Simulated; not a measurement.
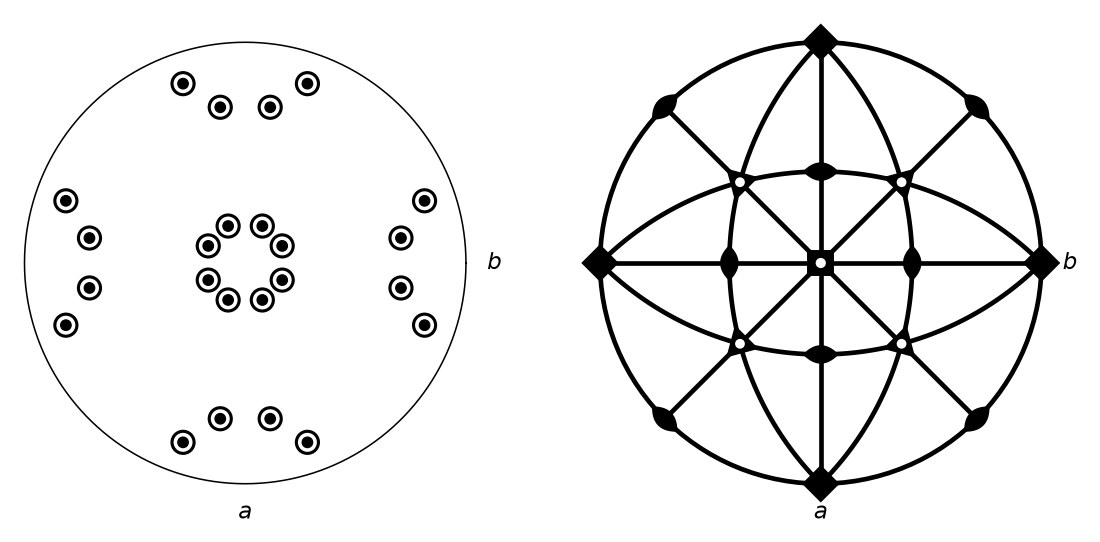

Stereographic projection: filled dots lie in the upper hemisphere, open rings in the lower; heavy lines are mirror planes (a heavy rim: a mirror in the plane of the page); lens, triangle, square and hexagon are 2-, 3-, 4- and 6-fold axes, a lens in an open square is −4, a triangle in an open hexagon −6; thin dashed diameters join the ends of axes that lie in the page; a small open circle marks inversion. The c axis points at the viewer. Left: one general form; right: the symmetry elements. Computed from the symmetry operations of a computed or model structure of composition YbTl3.

Question: Name the crystal class.

Answer: m-3m (Oh), order 48, cubic system: three fourfold axes, four threefold axes, six twofold axes, nine mirror planes, an inversion centre.

Question: Which physical properties does it allow?

Answer: It is centrosymmetric, so neither piezoelectric nor pyroelectric; it is not chiral.

Timing: the run behind this (4 atoms in its input) took 6.6 s of wall time on 2 threads (processor not recorded). The program was a development build.
